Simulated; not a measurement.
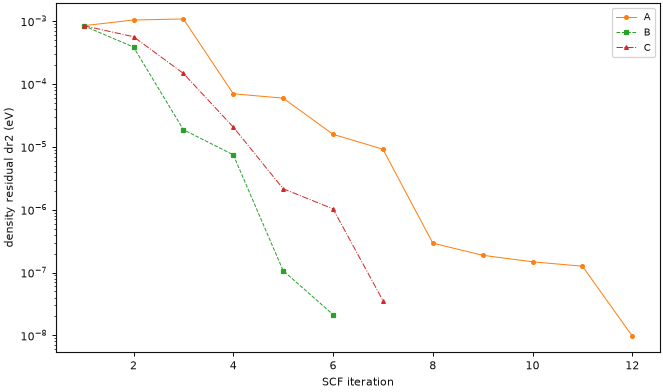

Several SCF runs on one cell, each with SCF settings of its own.
System: InTe (Pm-3m, 2 atoms in the cell).
Method: DFT, PBE, PAW, plane waves, scalar-relativistic; cutoff 420 eV, 6×6×6 k-mesh, Fermi–Dirac smearing of 0.03 eV.
All start from atomic densities corrected by a trained network.

A: Anderson, beta 0.02, history 4, no preconditioner
B: default SCF settings
C: Anderson, beta 0.2, history 4, no preconditioner

### How did each run end?

Run B converged in 6 iterations. Run C converged in 7 iterations. Run A converged in 12 iterations.

The converged runs agree in energy within 1 meV per atom.

Time and hardware: 3 timed runs behind this (inputs of 2 atoms) took 0.66 to 1 s of wall time each, on 2 threads of AMD EPYC 7R43 (Zen 3). The hosts were shared with other jobs. The program was a development build.
